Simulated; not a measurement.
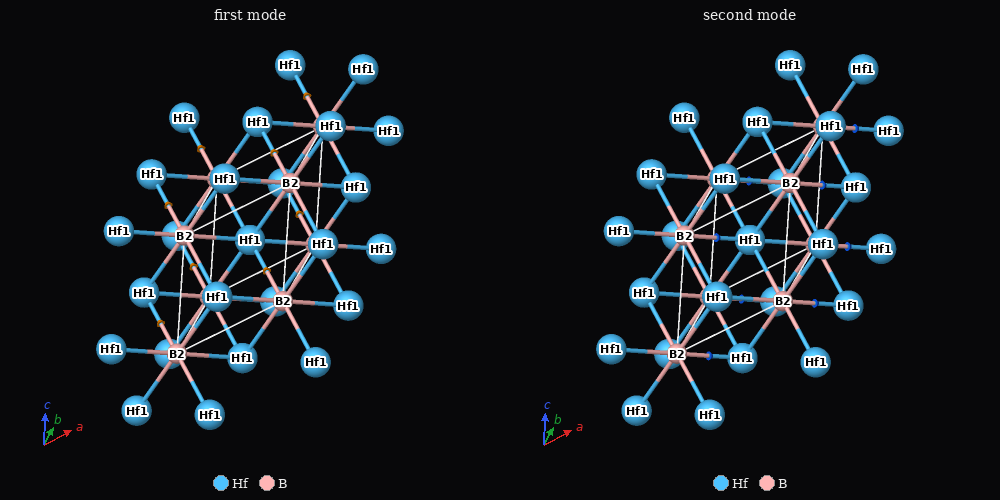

The system is HfB (Fm-3m, No. 225; 2 atoms in the cell); the picture shows the reference structure; its two panels give the patterns of the first and the second mode as arrows. The energy is mapped over two normal modes frozen in (zone-centre modes of the 2-atom cell of this scan). The first coordinate is: amplitude of mode 4 (453 cm⁻¹), largest displacement; the second: amplitude of mode 6 (453 cm⁻¹), largest displacement. Nothing is relaxed (the cell and all other modes fixed). The scan uses a 7 × 7 grid; 10 points were computed and 39 follow by symmetry. Points are written as (first, second). All energies are given in meV per cell relative to the lowest grid point. Theory: DFT PBE, scalar-relativistic, plane waves, PAW. Settings: cutoff 520 eV, k-mesh 16×16×16, gaussian smearing 0.15 eV, no spin polarisation.

Its coordinates:

```yaml
crystal:
  lattice:
    - [0.00000, 2.41688, 2.41688]
    - [2.41688, 0.00000, 2.41688]
    - [2.41688, 2.41688, 0.00000]
  atoms:
    - { symbol: Hf, position: [0.50000, 0.50000, 0.50000] }
    - { symbol: B, position: [0.00000, 0.00000, 0.00000] }
```

The input of one point:

```yaml
crystal:
  lattice:
    - [0.0, 2.416878813, 2.416878813]
    - [2.416878813, 0.0, 2.416878813]
    - [2.416878813, 2.416878813, 0.0]
  atoms:
    - { symbol: Hf, position: [0.5, 0.5, 0.5] }
    - { symbol: B, position: [0.0, 0.0, 0.0] }
basis:
  ecutwfc: 520.0
kpoints:
  mp_grid: { grid: [16, 16, 16] }
hamiltonian:
  xc: pbe
scf:
  occupations: { method: gaussian, width: 0.15 }
output:
  forces: true
  stress: true
  eigenvalues: true
  write_density: true
  write_potential: true
  elf: true
  volumetric_format: npy
```

Range: amplitude of mode 4 (453 cm⁻¹), largest displacement from −0.118 to 0.118 Å; amplitude of mode 6 (453 cm⁻¹), largest displacement from −0.118 to 0.118 Å.

> Predict the map.

The lowest grid point is at (0.000 Å, 0.000 Å). No other kind of well shows on this grid. The highest grid point, (−0.118 Å, −0.118 Å), lies 125 meV above the lowest.

| second ↓, first → | −0.118 | −0.079 | −0.039 | 0.000 | 0.039 | 0.079 | 0.118 |
| --- | --- | --- | --- | --- | --- | --- | --- |
| 0.118 | 125 | 90 | 69 | 63 | 69 | 90 | 125 |
| 0.079 | 90 | 54 | 34 | 27 | 34 | 54 | 90 |
| 0.039 | 69 | 34 | 13 | 7 | 13 | 34 | 69 |
| 0.000 | 63 | 27 | 7 | 0 | 7 | 27 | 63 |
| −0.039 | 69 | 34 | 13 | 7 | 13 | 34 | 69 |
| −0.079 | 90 | 54 | 34 | 27 | 34 | 54 | 90 |
| −0.118 | 125 | 90 | 69 | 63 | 69 | 90 | 125 |

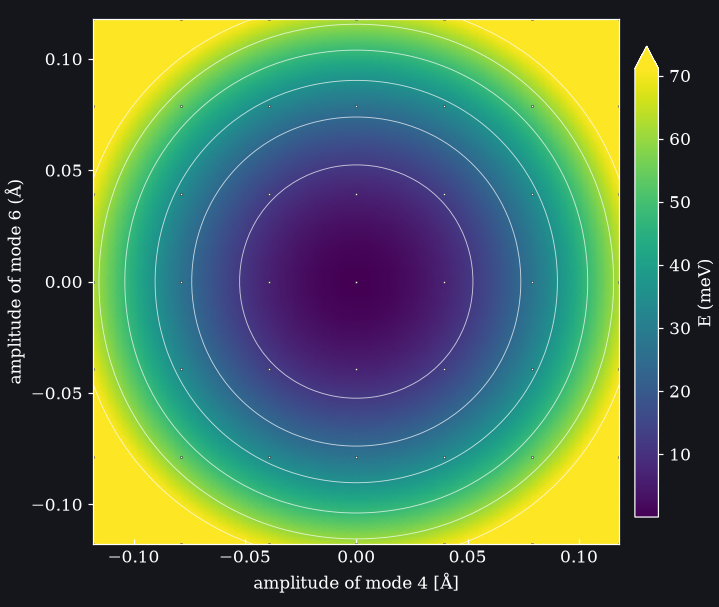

Drawn: a smooth colour map with a few white contour lines, dots at the grid points, one colour for all values above the top of the scale. Between grid points the surface is interpolated.

Each point was launched as `dft run input.yaml --threads 1 --pin off --max-ram 2048MiB --backend cpu --events-out ev --progress --plain --runs-dir out`. Time for the 10 points that were run: 7.7 min on 1 thread of Arm Neoverse V1, with other jobs on the host.
